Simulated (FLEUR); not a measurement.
## FeCo: 7 runs along one coordinate

System: FeCo (Pm-3m, 2 atoms in the cell).
Method: Kohn-Sham DFT of a periodic cell, PBE, all-electron, spin-polarised (FLEUR MaX-R8.1 (later development tree)).

The 7 runs differ only in the geometry, by an even scaling of the cell at fixed fractional positions. The structure derives from an entry of the Crystallography Open Database.

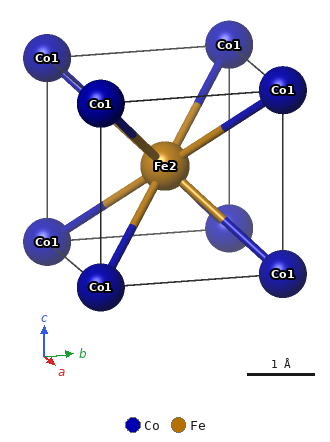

Figure 1. The structure of run 4 (ball-and-stick view of the cell of the calculation, seen slightly off an axis; atoms are numbered from 1 in the order of the input).

## Input of run 4
```
<?xml version="1.0" encoding="UTF-8" standalone="no"?>
<fleurInput fleurInputVersion="0.39">
   <comment>
      FeCo                                                                                                
   </comment>
   <calculationSetup>
      <cutoffs Kmax="4.1" Gmax="12.7" GmaxXC="12.7" numbands="0"/>
      <scfLoop itmax="60" minDistance="0.00001" maxIterBroyd="15" imix="Anderson" alpha="0.05" precondParam="0.0" spinf="2.0" sdNocoIR="T"/>
      <coreElectrons ctail="T" frcor="F" kcrel="0" coretail_lmax="0"/>
      <xcFunctional name="pbe" relativisticCorrections="F"/>
      <magnetism jspins="2"/>
      <soc l_soc="F" theta="0.0" phi="0.0" spav="F"/>
      <expertModes spex="0" secvar="F"/>
      <geometryOptimization l_f="T" forcealpha="1.0" forcemix="BFGS" epsdisp="0.0005" epsforce="0.0002"/>
      <ldaU l_linMix="F" mixParam="0.05" spinf="1.0"/>
   </calculationSetup>
   <cell>
      <bzIntegration valenceElectrons="33.0" mode="hist" fermiSmearingEnergy="0.00183747">
         <kPointListSelection listName="default-1"/>
         <!-- k-points included here -->
         <xi:include xmlns:xi="http://www.w3.org/2001/XInclude" href="kpts.xml"> </xi:include>
      </bzIntegration>
      <!-- symmetry operations included here -->
      <xi:include xmlns:xi="http://www.w3.org/2001/XInclude" href="sym.xml"> </xi:include>
      <bulkLattice scale="1.0">
         <bravaisMatrix>
            <row-1>    5.3989475379821998     0.0000000000000000     0.0000000000000000</row-1>
            <row-2>    0.0000000000000000     5.3989475379821998     0.0000000000000000</row-2>
            <row-3>    0.0000000000000000     0.0000000000000000     5.3989475379821998</row-3>
         </bravaisMatrix>
      </bulkLattice>
   </cell>
   <atomSpecies>
      <species name="Cobalt (Co2.000" element="Co" atomicNumber="27">
         <mtSphere radius="2.1" gridPoints="717" logIncrement="0.017"/>
         <atomicCutoffs lmax="9" lnonsphr="7"/>
         <electronConfig flipSpins="F">
            <coreConfig>(1s1/2) (2s1/2) (2p1/2) (2p3/2)</coreConfig>
            <valenceConfig>(3s1/2) (3p1/2) (3p3/2) (4s1/2) (3d3/2) (3d5/2)</valenceConfig>
            <stateOccupation state="(3d3/2)" spinUp="1.5" spinDown="1.3"/>
            <stateOccupation state="(3d5/2)" spinUp="3.0" spinDown="1.2"/>
         </electronConfig>
         <energyParameters s="4" p="4" d="3" f="4"/>
         <lo type="SCLO" l="0" n="3" eDeriv="0"/>
         <lo type="SCLO" l="1" n="3" eDeriv="0"/>
         <lo type="SCLO" l="1" n="3" eDeriv="1"/>
         <lo type="SCLO" l="2" n="3" eDeriv="2"/>
         <lo type="SCLO" l="3" n="4" eDeriv="2"/>
      </species>
      <species name="Iron (Fe) 3.001" element="Fe" atomicNumber="26">
         <mtSphere radius="2.1" gridPoints="717" logIncrement="0.017"/>
         <atomicCutoffs lmax="9" lnonsphr="7"/>
         <electronConfig flipSpins="F">
            <coreConfig>(1s1/2) (2s1/2) (2p1/2) (2p3/2)</coreConfig>
            <valenceConfig>(3s1/2) (3p1/2) (3p3/2) (4s1/2) (3d3/2) (3d5/2)</valenceConfig>
            <stateOccupation state="(3d3/2)" spinUp="1.5005" spinDown="0.8995"/>
            <stateOccupation state="(3d5/2)" spinUp="3.0" spinDown="0.6"/>
         </electronConfig>
         <energyParameters s="4" p="4" d="3" f="4"/>
         <lo type="SCLO" l="0" n="3" eDeriv="0"/>
         <lo type="SCLO" l="1" n="3" eDeriv="0"/>
         <lo type="SCLO" l="1" n="3" eDeriv="1"/>
         <lo type="SCLO" l="2" n="3" eDeriv="2"/>
         <lo type="SCLO" l="3" n="4" eDeriv="2"/>
      </species>
   </atomSpecies>
   <atomGroups>
      <atomGroup species="Cobalt (Co2.000">
         <relPos label="                   1">.0000000000 .0000000000 .0000000000</relPos>
         <force calculate="T" relaxXYZ="TTT"/>
      </atomGroup>
      <atomGroup species="Iron (Fe) 3.001">
         <relPos label="                   2">1.000/2.000 1.000/2.000 1.000/2.000</relPos>
         <force calculate="T" relaxXYZ="TTT"/>
      </atomGroup>
   </atomGroups>
   <output dos="F" band="F" slice="F">
      <checks vchk="F" cdinf="F"/>
      <bandDOS minEnergy="-.5*Htr" maxEnergy="0.5*Htr" sigma="0.015" storeEVData="T"/>
      <vacuumDOS vacdos="F" integ="F" star="F" nstars="0" locx1="0.0" locy1="0.0" locx2="0.0" locy2="0.0" nstm="0" tworkf="0.0"/>
      <unfoldingBand unfoldBand="F" supercellX="1" supercellY="1" supercellZ="1"/>
      <plotting iplot="0" polar="F">
         <plot TwoD="T" vec1="  1.0  0.0  0.0" vec2="  0.0  1.0  0.0" vec3="  0.0  0.0  1.0" zero="  0.0  0.0  0.0" file="plot"/>
      </plotting>
      <chargeDensitySlicing numkpt="0" minEigenval="0.0" maxEigenval="0.0" nnne="0" pallst="F"/>
      <specialOutput eonly="F"/>
      <moessbauerParams electricFieldGradient="T" isomerShift="T" coreHyperfine="T" valenceHyperfine="T"/>
      <magneticCircularDichroism mcd="F" energyLo="-10.0" energyUp="0.0"/>
   </output>
  <!-- We include the file relax.xml here to enable relaxations (see documentation) -->
  <xi:include xmlns:xi="http://www.w3.org/2001/XInclude" href="relax.xml"> <xi:fallback/> </xi:include>
</fleurInput>
```

Command:
```bash
inpgen -f crystal.txt -profile fastHighL; fleur_MPI
```

Lattice vectors (Å) and fractional positions of run 4:
```
   2.857000    0.000000    0.000000
   0.000000    2.857000    0.000000
   0.000000    0.000000    2.857000
Co  0.000000  0.000000  0.000000
Fe  0.500000  0.500000  0.500000
```

Run 5 has the same physical settings and fractional positions; its lattice vectors (Å) are:
```
   2.875921    0.000000    0.000000
   0.000000    2.875921    0.000000
   0.000000    0.000000    2.875921
```

## Results, with one run withheld

| run | volume per atom (Å³) | free energy per atom, from the lowest run given (meV) |
| --- | --- | --- |
| 1 | 10.960 | 14.64 |
| 2 | 11.194 | 4.30 |
| 3 | 11.427 | 0.00 |
| 4 | 11.660 | 2.16 |
| 5 | 11.893 | ? |
| 6 | 12.126 | 19.78 |
| 7 | 12.360 | 34.66 |

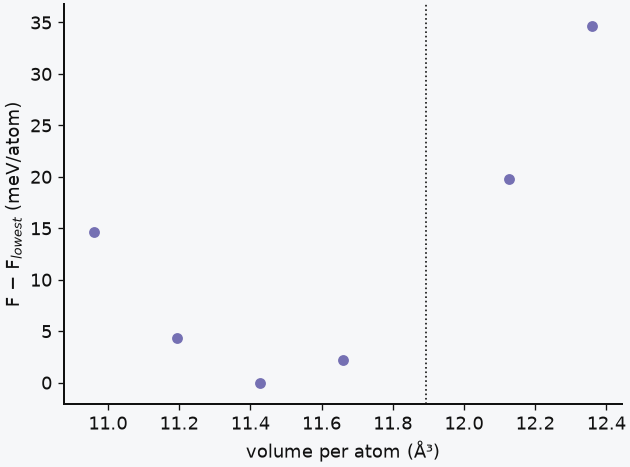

Figure 2. Free energy per atom of the runs given; the dotted line marks run 5.

Estimate the energy of run 5 from the others.

A cubic polynomial in V^(−2/3) (the Birch–Murnaghan form), fitted to the 6 runs given, misses them by at most 0.23 meV per atom. With x = V^(−2/3) − 0.19510 Å⁻², it reads F = 1.1147 − 1216.1 x + 3.8297e+05 x² + 1.8763e+06 x³ (meV per atom). At run 5 it gives 8.76 meV per atom, and the run itself gives 8.94. The fit has its minimum at 11.466 Å³ per atom, where V d²F/dV² gives 188 GPa: the bulk modulus at this level, since symmetry fixes the shape and the positions.

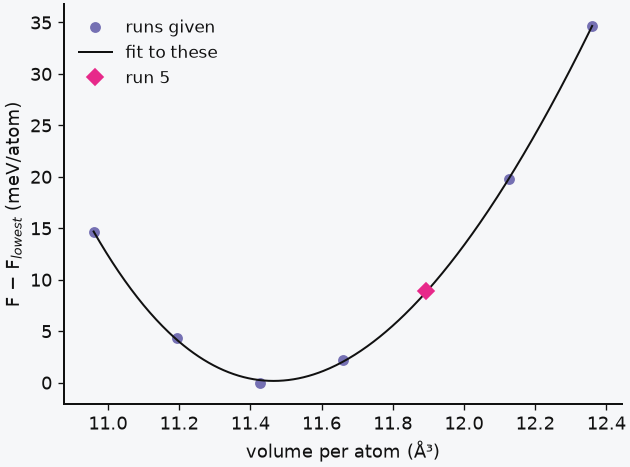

Figure 3. The fit and the withheld run.

## Output (run 5)
```
Welcome to FLEUR        (www.flapw.de)
      MaX-Release 8.1          (www.max-centre.eu)

 ========== k-point set info ==========
 Selected k-point list: default-1
 k-point list type: mesh
 9 x 9 x 9
 Number of k points: 35

 ------------Calculation Setup---------------------------
 Number of MPI-tasks      :            1
 Number of PE/node        :            1
 Number of OMP-threads    :            1
 Most efficient MPI parallelization for:
           1           5           7          35
 Additional eigenvalue parallelization possible
 Number of basis functions:          265
 Approximate size of matrices (H+S) per k-point:         0.001 GB
 --------------------------------------------------------

 Iteration:     1   Distance:      17.10970985 me/bohr^3

 Iteration:     2   Distance:      11.00985723 me/bohr^3

 Iteration:     3   Distance:      10.41894954 me/bohr^3

 Iteration:     4   Distance:       6.94944475 me/bohr^3

 Iteration:     5   Distance:       4.64737629 me/bohr^3

 Iteration:     6   Distance:       1.46565937 me/bohr^3

 Iteration:     7   Distance:       1.71259547 me/bohr^3

 Iteration:     8   Distance:       0.42732618 me/bohr^3

 Iteration:     9   Distance:       0.32084633 me/bohr^3

 Iteration:    10   Distance:       0.13387400 me/bohr^3

 Iteration:    11   Distance:       0.14335282 me/bohr^3

 Iteration:    12   Distance:       0.01988525 me/bohr^3

 Iteration:    13   Distance:       0.04002841 me/bohr^3

 Iteration:    14   Distance:       0.00265389 me/bohr^3

 Iteration:    15   Distance:       0.00187501 me/bohr^3

 Iteration:    16   Distance:       0.00061226 me/bohr^3

 Iteration:    17   Distance:       0.00050174 me/bohr^3

 Iteration:    18   Distance:       0.00034532 me/bohr^3

 Iteration:    19   Distance:       0.00010354 me/bohr^3

 Iteration:    20   Distance:       0.00001416 me/bohr^3

 Iteration:    21   Distance:       0.00001885 me/bohr^3

 Iteration:    22   Distance:       0.00000209 me/bohr^3

 ********************************************************************
 Run finished successfully
 Stop message:
   all done
 ********************************************************************
```

Wall times with 2 atoms in the input: PBE equation of state (5 runs), 38 to 43 s each; PBE single point, 93 s. They ran on one thread of Arm Neoverse V1. This isn't a like-for-like benchmark. The hosts were shared with other jobs, which can slow a run.
